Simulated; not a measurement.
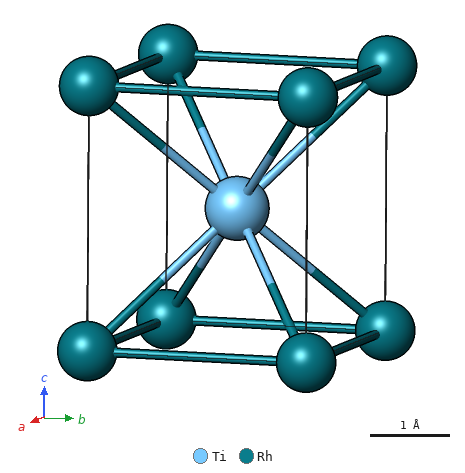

Ball-and-stick representation of a periodic structure, projected slightly off an axis. The lines enclose the conventional unit cell; boundary atoms appear with their images.

The bonds drawn are Rh–Rh up to 3.07 Å, Rh–Ti up to 3.01 Å, Ti–Ti up to 3.07 Å (cut-off distances).

**What is the formula unit?**

TiRh. The cell holds 1 Ti, 1 Rh, counting shared atoms by their share.

**Identify the Bravais lattice.**

Primitive monoclinic.

**What space-group symmetry does the structure have?**

P2/m (No. 10), with Ti on 1h and Rh on 1a.

It goes back to a structure based on an entry of the Crystallography Open Database. Later steps of the study changed the cell or its atoms. It was the input of a calculation with the program.

Cost: the PBE single point behind this (2 atoms in its input) took 15 s on one thread (processor not recorded). The program was a development build.
